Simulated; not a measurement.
Consider BaF$_{2}$.

Input file:

```
crystal:
  lattice:
    - [0.0, 3.10005, 3.10005]
    - [3.10005, 0.0, 3.10005]
    - [3.10005, 3.10005, 0.0]
  atoms:
    - { symbol: Ba, position: [0.0, 0.0, 0.0] }
    - { symbol: F, position: [0.75, 0.75, 0.75] }
    - { symbol: F, position: [0.25, 0.25, 0.25] }
hamiltonian:
  xc: pbe
  pseudopotentials: { kind: paw }
kpoints:
  mp_grid: { grid: [8, 8, 8] }
scf:
  occupations: { method: fermi_dirac, width: 0.05 }
output:
  forces: true
  stress: true
  eigenvalues: true
  write_density: true
  write_potential: true
  elf: true
  volumetric_format: npy
relax:
  f_tol: 0.01
  max_steps: 40
  cell: { stress_tol: 0.05 }
```

Run with:

```sh
dft run input.yaml --threads 2 --pin off --max-ram 5632MiB --backend cpu --events-out ev --progress --plain --runs-dir out
```

Below, planes, directions and counts refer to the conventional cell (a = 6.25 Å, b = 6.25 Å, c = 6.25 Å, α = 90.00°, β = 90.00°, γ = 90.00°).

The fields are those of the run's last geometry, not of the input's.

Space group Fm-3m.

Computed with Kohn-Sham DFT of a periodic cell, PBE, built-in PAW.

> What will maps of the valence pseudo-density and electron localisation function show?

Ba–F (2.70 Å): the density is about 0.23 e/Å³ at the midpoint, with its minimum of 0.19 e/Å³ about 1.5 Å from Ba; the ELF is about 0.15 at the midpoint: an ionic contact with no shared pair.

> Metal or insulator at this level of theory?

It is gapped, with a Kohn–Sham gap of 6.7 eV at the computed k-points, an upper bound to the gap of this method.

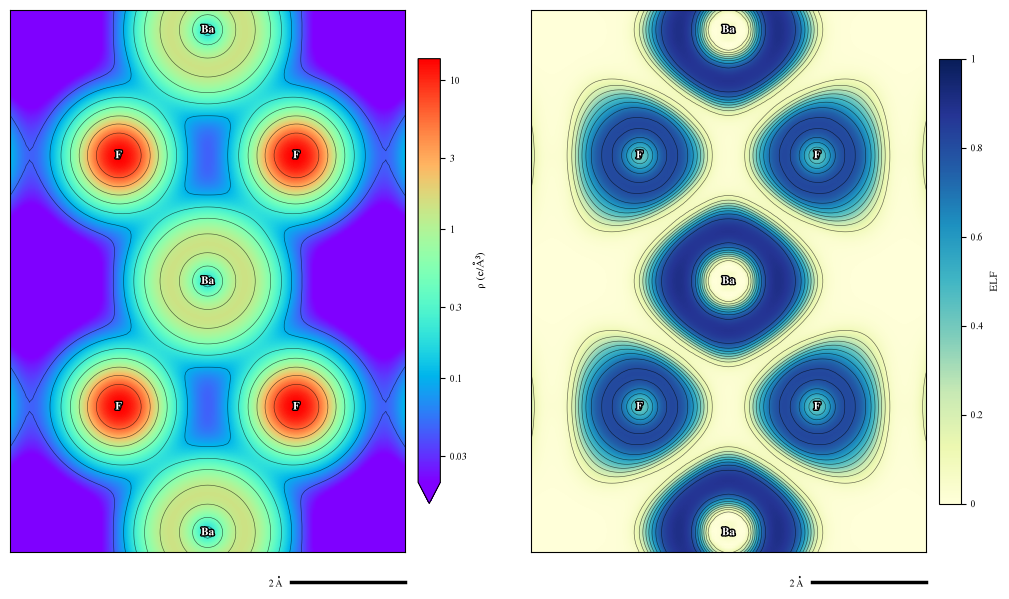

Computed valence pseudo-density and electron localisation function on the (101) plane of the conventional cell, in this order. 

In a PAW calculation such maps are meaningful between the atoms, not at the nuclei.

Cost: the PBE cell relaxation behind this (3 atoms in its input) took 6.8 s (wall time) on 2 threads of Arm Neoverse V1, with a peak memory of 0.34 GiB. The host was shared, and the program was a development build.
